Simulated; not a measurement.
System: FeNi, space group P4/mmm (No. 123).

The given structure:
```xyz
2
Lattice="2.5330 0.0000 0.0000 0.0000 2.5330 0.0000 0.0000 0.0000 3.5820" Properties=species:S:1:pos:R:3 pbc="T T T"
Fe    0.0000    0.0000    0.0000
Ni    1.2665    1.2665    1.7910
```

Calculation: volume and cell lengths of one structure relaxed by several density functionals; plane waves with PAW datasets, Γ-centred k mesh. All runs: collinear spin. The state reached is ferromagnetic.

```
       setting     value
   occupations  Gaussian
smearing width    0.1 eV
```

The space group named is that of the starting cell.

Describe the result: the volume by functional. The cases: LDA; PBE; PBE+D3(BJ).

LDA gives 10.324 Å³/atom, PBE+D3(BJ) 10.969 Å³/atom and PBE 11.313 Å³/atom.

| functional | volume (Å³/atom) |
| --- | --- |
| LDA | 10.324 |
| PBE | 11.313 |
| PBE+D3(BJ) | 10.969 |

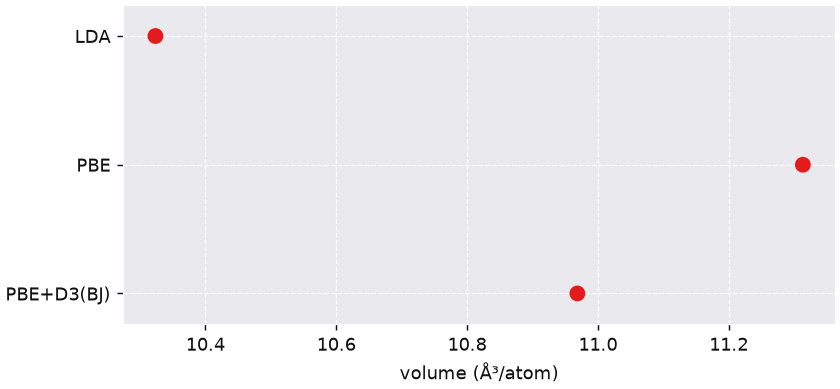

Timing: 3 of the runs behind this (inputs of 2 atoms) took 2.2 to 6 min of wall time each, on one thread of Arm Neoverse N1 or Arm Neoverse V1. The hosts were shared, and the program was a development build.
